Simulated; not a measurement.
**BH2Pt16 (slab): density, localisation and related maps**

```
Pt B H
1.0
     5.61458    0.00000    0.00000
    -2.80729    4.86237    0.00000
     0.00000    0.00000   26.47143
Pt B H
16 1 2
Cartesian
  1.4036 0.8104 8.5000
  0.0000 3.2416 8.5000
  4.2109 0.8104 8.5000
  2.8073 3.2416 8.5000
  2.8073 1.6208 10.7921
  1.4037 4.0520 10.7921
  0.0000 1.6208 10.7921
  -1.4036 4.0520 10.7921
  -1.3928 2.4346 13.0753
  -0.0001 0.0009 13.0536
  1.3933 2.4346 13.0742
  0.0003 4.8480 13.0827
  -0.0008 3.2506 15.5477
  1.4065 0.8170 15.3569
  2.8069 3.2428 15.3394
  4.2072 0.8171 15.3593
  0.0000 3.2169 17.5413
  -1.0567 3.2580 18.1160
  1.0568 3.1570 18.1141
```

Computed without spin polarisation.

Method: DFT PBE, scalar-relativistic, plane waves, PAW.

In a PAW calculation such maps are meaningful between the atoms, not at the nuclei.

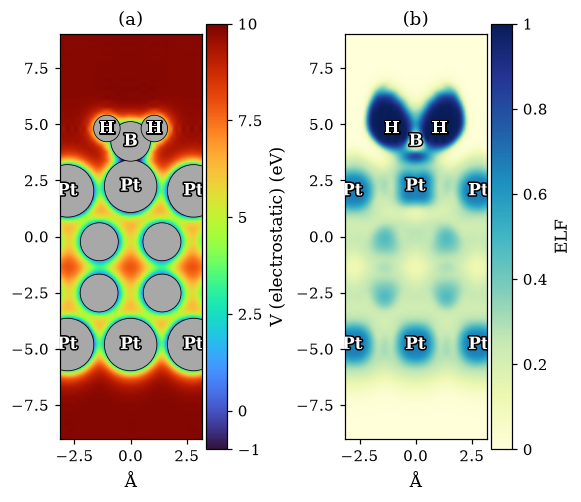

Figure 1. (a) electrostatic potential (local pseudopotential plus Hartree) felt by an electron; (b) electron localisation function on the (010) plane of the calculation cell, a cut from vacuum to vacuum. Grey discs cover the atomic cores in the potential map.

Interpret the plot.

Answer.
- Atoms in the plane: Pt, B and H.
- Atoms just off the plane (Pt, 0.8 Å away) can leave unmarked features too.
- B–H (1.20 Å): the ELF peaks at about 1 between the atoms: an ordinary covalent bond to hydrogen.
- Pt–Pt (2.81 Å): the ELF is about 0.30 at the midpoint (no localised pair shows between them).
- The features right at Pt lie inside the PAW spheres, where the map follows smoothed inner orbitals and isn't to be read closely.
- Outside the cores the potential energy rises away from the atoms and is highest in the vacuum; its zero is arbitrary.

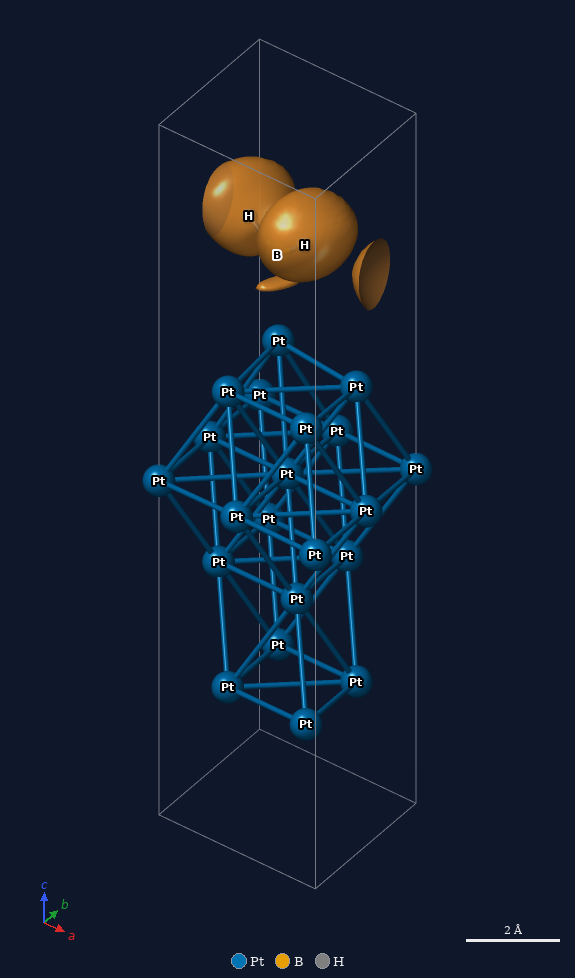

Figure 2. Isosurface of the ELF at 0.75 (orange), seen at an oblique angle. Core shells and regions of very low density are left out. Sticks mark near contacts.

Describe the localisation domains.

Answer. The surface consists of two regions around hydrogen nuclei and one region wrapped around B (its valence shell), counted in one cell of 19 atoms. Counts are for one cell; the picture repeats the cell along the surface.


 Pt–Pt (2.78 Å): the ELF is about 0.30 at the midpoint; no localised pair shows between them.

Does the calculation make it a metal, or give it a gap?

Answer. It has no gap at the Fermi level at this level of theory.

Timing: the PBE relaxation behind this (19 atoms in its input) took 13 min of wall time on 4 threads (processor not recorded). Launch command: `dft run input.yaml --threads 4 --pin off --max-ram 12288MiB --backend cpu --events-out ev --progress --plain --runs-dir out`. The program was a development build.
